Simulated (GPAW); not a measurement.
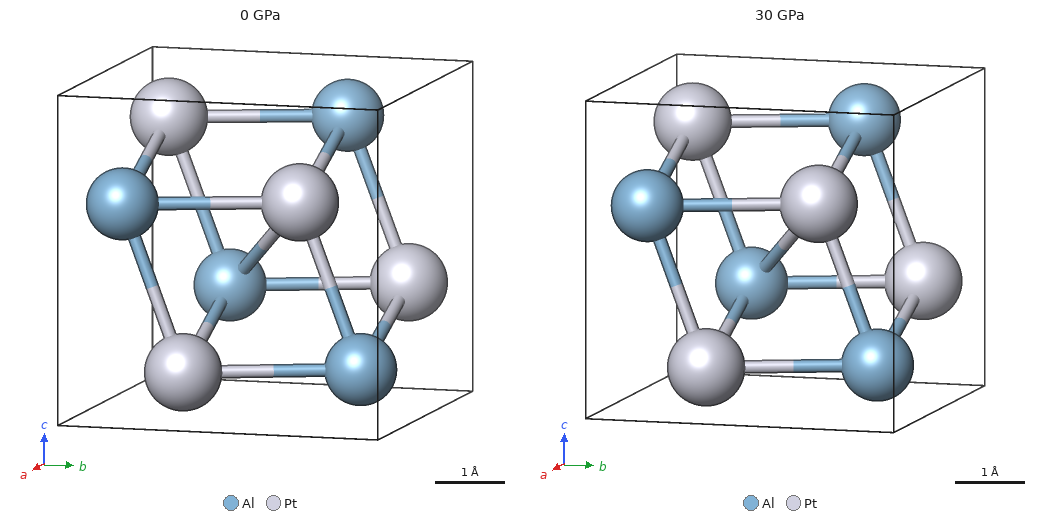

AlPt, space group P2₁3 (No. 198), relaxed (cell and atoms) under a series of hydrostatic pressures; the conventional cell is drawn at the lowest and the highest, to one scale (sticks follow a distance rule). The start was a structure listed in the Materials Project.

Alike in all runs: GPAW 26.7.0; functional PBEsol; potentials PAW data sets generated in the run's folder for this functional; cutoff 600 eV; k mesh 4 × 4 × 4 on the run's cell of 8 atoms; occupations fermi-dirac, width 0.05 eV; no spin polarisation; no spin-orbit coupling.

| pressure (GPa) | volume (Å³/atom) | a (Å) |
| --- | --- | --- |
| 0.0 | 14.476 | 4.874 |
| 2.1 | 14.331 | 4.858 |
| 5.0 | 14.138 | 4.836 |
| 10.0 | ? | ? |
| 20.1 | 13.324 | 4.741 |
| 29.9 | 12.908 | 4.692 |

What equation of state do the given rows imply, and what volume does it predict for the missing row?

Answer. The fit gives V0 = 14.48 Å³/atom, B0 = 200 GPa and B0′ = 4.6, which puts the volume at 10.0 GPa at 13.84 Å³/atom. The run gave volume 13.838 Å³/atom; a 4.802 Å.

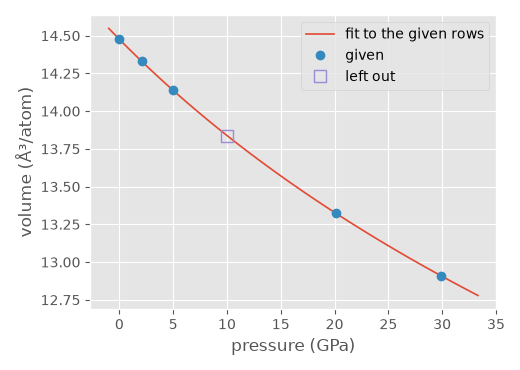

Volume against pressure, with the fit. The structure was kept in its own symmetry, so a change to another phase within this range wouldn't be seen.

Caveat: the grids may change between steps; spin-orbit coupling is left out, which matters for Pt, if less for volumes and forces than for levels.

Time and hardware: 6 timed runs behind this (PBEsol cell relaxation; inputs of 8 atoms) took 3.4 to 6.7 min of wall time each (median 4.6 min), on one thread of Arm Neoverse V2. The hosts were shared, so the times are rough.
